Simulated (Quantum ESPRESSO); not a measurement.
Single-point calculation of MoS₂

MoS₂ (R3m, 3 atoms in the cell), computed with Kohn-Sham DFT of a periodic cell, LDA, GBRV 1.5 LDA, no spin polarisation (Quantum ESPRESSO 7.5).

The structure derives from an entry of the Crystallography Open Database. The volume is scaled by 1.06.

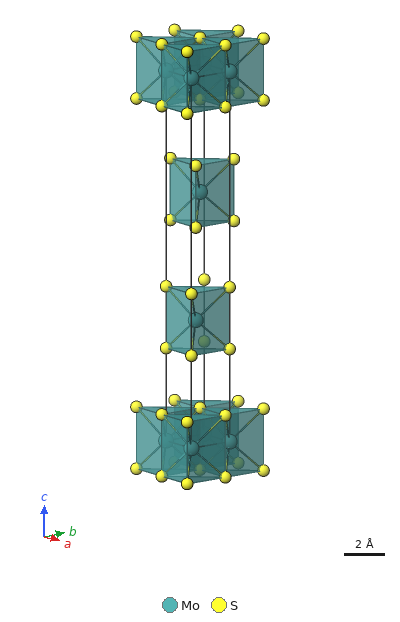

*The input geometry (polyhedral view of the cell 3 times as large as that of the calculation, set on its symmetry axes, seen slightly off an axis; polyhedra are completed across the faces of the cell). An atom can appear more than once, as a periodic image.*

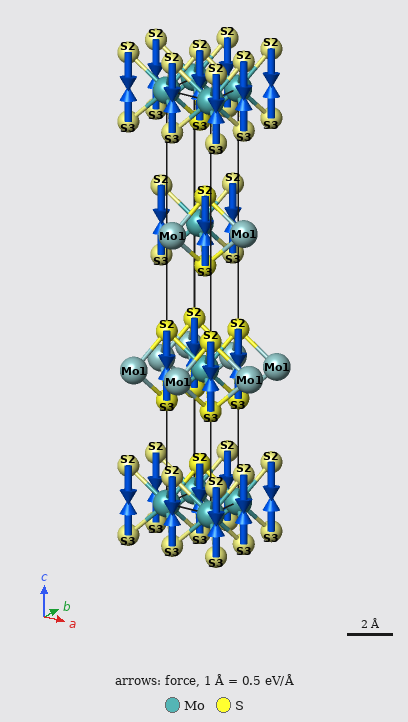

*Forces on the atoms as blue arrows (ball-and-stick view of the cell 3 times as large as that of the calculation, set on its symmetry axes, seen slightly off an axis; neighbours outside the cell are drawn fainter; atoms are numbered from 1 in the order of the input).*

The largest act on S2 (0.89 eV/Å); S3 (0.82 eV/Å). The geometry is not a stationary point of this energy.

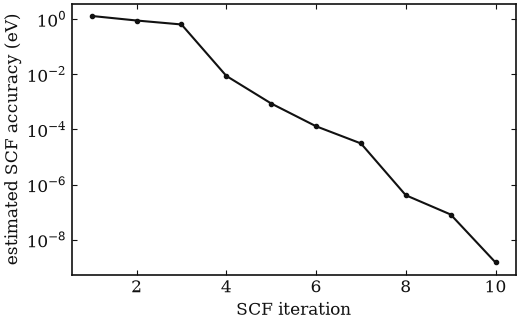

*Convergence of the self-consistent field: estimated SCF accuracy against the iteration.*

The field takes 10 iterations in all.

The input that produced these results follows, with the program's output.

Input file
```
&CONTROL
  calculation = 'scf'
  prefix = 'pwscf'
  outdir = './tmp'
  pseudo_dir = './pseudo'
  tprnfor = .true.
  tstress = .true.
  disk_io = 'nowf'
/
&SYSTEM
  ibrav = 0
  nat = 3
  ntyp = 2
  ecutwfc = 45
  ecutrho = 360
  nbnd = 20
  occupations = 'smearing'
  smearing = 'fd'
  degauss = 0.00367493
/
&ELECTRONS
  conv_thr = 6d-10
  electron_maxstep = 120
  mixing_beta = 0.5
/
ATOMIC_SPECIES
Mo    95.9500 mo_lda_v1.uspp.F.UPF
S     32.0600 s_lda_v1.4.uspp.F.UPF
CELL_PARAMETERS angstrom
   1.6109882594    0.9301045052    6.2706188579
  -1.6109882594    0.9301045052    6.2706188579
   0.0000000000   -1.8602090104    6.2706188579
ATOMIC_POSITIONS crystal
Mo     0.0000000000    0.0000000000    0.0000000000
S      0.4170000000    0.4170000000    0.4170000000
S      0.2500000000    0.2500000000    0.2500000000
K_POINTS automatic
10 10 10 0 0 0
```

Command:
```bash
OMP_NUM_THREADS=1 mpirun -n 2 pw.x -nk 2 -in pw.in > pw.out
```

Log
```
This program is part of the open-source Quantum ESPRESSO suite
     for quantum simulation of materials; please cite
         "P. Giannozzi et al., J. Phys.:Condens. Matter 21 395502 (2009);
         "P. Giannozzi et al., J. Phys.:Condens. Matter 29 465901 (2017);
         "P. Giannozzi et al., J. Chem. Phys. 152 154105 (2020);
          URL
     in publications or presentations arising from this work. More details at

     Message from routine setup:
     using ibrav=0 with symmetry is DISCOURAGED, use correct ibrav instead

     K-points division:     npool     =       2
     Subspace diagonalization in iterative solution of the eigenvalue problem:
     a serial algorithm will be used

     G-vector sticks info
     --------------------
     sticks:   dense  smooth     PW     G-vecs:    dense   smooth      PW
     Sum        2099    1043    355                44009    15483    3041

     Using Slab Decomposition

     bravais-lattice index     =            0
     lattice parameter (alat)  =      12.3602  a.u.
     unit-cell volume          =     380.4367 (a.u.)^3
     number of atoms/cell      =            3
     number of atomic types    =            2
     number of electrons       =        26.00
     number of Kohn-Sham states=           20
     kinetic-energy cutoff     =      45.0000  Ry
     charge density cutoff     =     360.0000  Ry
     scf convergence threshold =      6.0E-10
     mixing beta               =       0.5000
     number of iterations used =            8  plain     mixing
     Exchange-correlation=  SLA  PZ   NOGX NOGC
                           (   1   1   0   0   0   0   0)

     celldm(1)=  12.360172  celldm(2)=   0.000000  celldm(3)=   0.000000
     celldm(4)=   0.000000  celldm(5)=   0.000000  celldm(6)=   0.000000

     crystal axes: (cart. coord. in units of alat)
               a(1) = (   0.246301   0.142202   0.958704 )
               a(2) = (  -0.246301   0.142202   0.958704 )
               a(3) = (   0.000000  -0.284404   0.958704 )

     reciprocal axes: (cart. coord. in units 2 pi/alat)
               b(1) = (  2.030034  1.172041  0.347691 )
               b(2) = ( -2.030034  1.172041  0.347691 )
               b(3) = (  0.000000 -2.344081  0.347691 )

     PseudoPot. # 1 for Mo read from file:
     mo_lda_v1.uspp.F.UPF
     Pseudo is Ultrasoft + core correction, Zval = 14.0
     Generated by new atomic code, or converted to UPF format
     Using radial grid of  889 points,  6 beta functions with:
                l(1) =   0
                l(2) =   0
                l(3) =   1
                l(4) =   1
                l(5) =   2
                l(6) =   2
     Q(r) pseudized with  6 coefficients,  rinner =    1.000   1.000   1.000
                                                       1.000   1.000

     PseudoPot. # 2 for S  read from file:
     s_lda_v1.4.uspp.F.UPF
     Pseudo is Ultrasoft + core correction, Zval =  6.0
     Generated by new atomic code, or converted to UPF format
     Using radial grid of  907 points,  6 beta functions with:
                l(1) =   0
                l(2) =   0
                l(3) =   1
                l(4) =   1
                l(5) =   2
                l(6) =   2
     Q(r) pseudized with  8 coefficients,  rinner =    1.300   1.300   1.300
                                                       1.300   1.300

     atomic species   valence    mass     pseudopotential
     Mo               14.00    95.95000     Mo( 1.00)
     S                 6.00    32.06000     S ( 1.00)

      6 Sym. Ops. (no inversion) found

   Cartesian axes

     site n.     atom                  positions (alat units)
         1        Mo     tau(   1) = (   0.0000000   0.0000000   0.0000000  )
         2        S      tau(   2) = (   0.0000000  -0.0000000   1.1993393  )
         3        S      tau(   3) = (   0.0000000   0.0000000   0.7190283  )

     number of k points=   116  Fermi-Dirac smearing, width (Ry)=  0.0037

     Number of k-points >= 100: set verbosity='high' to print them.

     Dense  grid:    44009 G-vectors     FFT dimensions: (  75,  75,  75)

     Smooth grid:    15483 G-vectors     FFT dimensions: (  54,  54,  54)

     Initial potential from superposition of free atoms

     starting charge      25.9991, renormalised to      26.0000

     negative rho (up, down):  6.116E-06 0.000E+00
     Starting wfcs are   21 randomized atomic wfcs

     Self-consistent Calculation

     iteration #  1     ecut=    45.00 Ry     beta= 0.50
     Davidson diagonalization with overlap
     ethr =  1.00E-02,  avg # of iterations =  5.4

     Threshold (ethr) on eigenvalues was too large:
     Diagonalizing with lowered threshold

     Davidson diagonalization with overlap
     ethr =  2.94E-04,  avg # of iterations =  5.4

     negative rho (up, down):  8.538E-06 0.000E+00

     total energy              =    -187.86502918 Ry
     estimated scf accuracy    <       0.09195001 Ry

     iteration #  2     ecut=    45.00 Ry     beta= 0.50
     Davidson diagonalization with overlap
     ethr =  3.54E-04,  avg # of iterations =  2.8

     negative rho (up, down):  1.352E-05 0.000E+00

     total energy              =    -187.86805238 Ry
     estimated scf accuracy    <       0.06559698 Ry

     iteration #  3     ecut=    45.00 Ry     beta= 0.50
     Davidson diagonalization with overlap
     ethr =  2.52E-04,  avg # of iterations =  2.1

     negative rho (up, down):  1.096E-05 0.000E+00

     total energy              =    -187.88081829 Ry
     estimated scf accuracy    <       0.04726496 Ry

     iteration #  4     ecut=    45.00 Ry     beta= 0.50
     Davidson diagonalization with overlap
     ethr =  1.82E-04,  avg # of iterations =  1.0

     negative rho (up, down):  1.143E-05 0.000E+00

     total energy              =    -187.88661282 Ry
     estimated scf accuracy    <       0.00064267 Ry

     iteration #  5     ecut=    45.00 Ry     beta= 0.50
     Davidson diagonalization with overlap
     c_bands:  1 eigenvalues not converged
     ethr =  2.47E-06,  avg # of iterations =  9.6

     negative rho (up, down):  1.147E-05 0.000E+00

     total energy              =    -187.88675033 Ry
     estimated scf accuracy    <       0.00006374 Ry

     iteration #  6     ecut=    45.00 Ry     beta= 0.50
     Davidson diagonalization with overlap
     ethr =  2.45E-07,  avg # of iterations =  2.4

     negative rho (up, down):  1.140E-05 0.000E+00

     total energy              =    -187.88676644 Ry
     estimated scf accuracy    <       0.00000929 Ry

     iteration #  7     ecut=    45.00 Ry     beta= 0.50
     Davidson diagonalization with overlap
     ethr =  3.57E-08,  avg # of iterations =  3.5

     negative rho (up, down):  1.127E-05 0.000E+00

     total energy              =    -187.88677004 Ry
     estimated scf accuracy    <       0.00000231 Ry

     iteration #  8     ecut=    45.00 Ry     beta= 0.50
     Davidson diagonalization with overlap
     ethr =  8.88E-09,  avg # of iterations =  2.6

     negative rho (up, down):  1.120E-05 0.000E+00

     total energy              =    -187.88677064 Ry
     estimated scf accuracy    <       0.00000003 Ry

     iteration #  9     ecut=    45.00 Ry     beta= 0.50
     Davidson diagonalization with overlap
     ethr =  1.11E-10,  avg # of iterations =  6.8

     negative rho (up, down):  1.119E-05 0.000E+00

     total energy              =    -187.88677073 Ry
     estimated scf accuracy    <          6.0E-09 Ry

     iteration # 10     ecut=    45.00 Ry     beta= 0.50
     Davidson diagonalization with overlap
     ethr =  2.31E-11,  avg # of iterations =  2.1

     negative rho (up, down):  1.119E-05 0.000E+00

     End of self-consistent calculation

     Number of k-points >= 100: set verbosity='high' to print the bands.

     the Fermi energy is    10.3557 ev

!    total energy              =    -187.88677073 Ry
     estimated scf accuracy    <          1.1E-10 Ry
     smearing contrib. (-TS)   =      -0.00000012 Ry
     internal energy E=F+TS    =    -187.88677061 Ry

     The total energy is F=E-TS. E is the sum of the following terms:
     one-electron contribution =     -90.89241831 Ry
     hartree contribution      =      55.66439572 Ry
     xc contribution           =     -35.99642838 Ry
     ewald contribution        =    -116.66231964 Ry

     convergence has been achieved in  10 iterations

     negative rho (up, down):  1.119E-05 0.000E+00

     Forces acting on atoms (cartesian axes, Ry/au):

     atom    1 type  1   force =    -0.00000000    0.00000000    0.00284337
     atom    2 type  2   force =    -0.00000000   -0.00000000   -0.03467647
     atom    3 type  2   force =     0.00000000   -0.00000000    0.03183309

     Total force =     0.047158     Total SCF correction =     0.000013

     Computing stress (Cartesian axis) and pressure

     negative rho (up, down):  1.119E-05 0.000E+00
          total   stress  (Ry/bohr**3)                   (kbar)     P=     -103.52
  -0.00073895  -0.00000000  -0.00000000         -108.70       -0.00       -0.00
  -0.00000000  -0.00073895  -0.00000000           -0.00     -108.70       -0.00
   0.00000000   0.00000000  -0.00063331            0.00        0.00      -93.16

=------------------------------------------------------------------------------=
   JOB DONE.
=------------------------------------------------------------------------------=
```

Results in brief

| quantity | value |
| --- | --- |
| outcome | converged |
| space group (tolerance 0.01 Å) | R3m (160) |
| electrons treated | 26 |
| free energy | −2556.3297 eV |
| Fermi energy | 10.356 eV |
| gap on the k-point mesh | 0.92 eV |
| pressure | −10.35 GPa |
| largest force (length of the vector) | 0.892 eV/Å |
| hardware | 2 threads of Arm Neoverse V2, 24 GiB of memory available, shared host |
| wall time | 2.6 min (CPU time 5.3 min) |
| peak memory | 0.36 GiB |

Remarks

Notes on the run: negative rho. The cell is under a tension of 10.4 GPa at this level, so it is not at its volume of zero pressure.
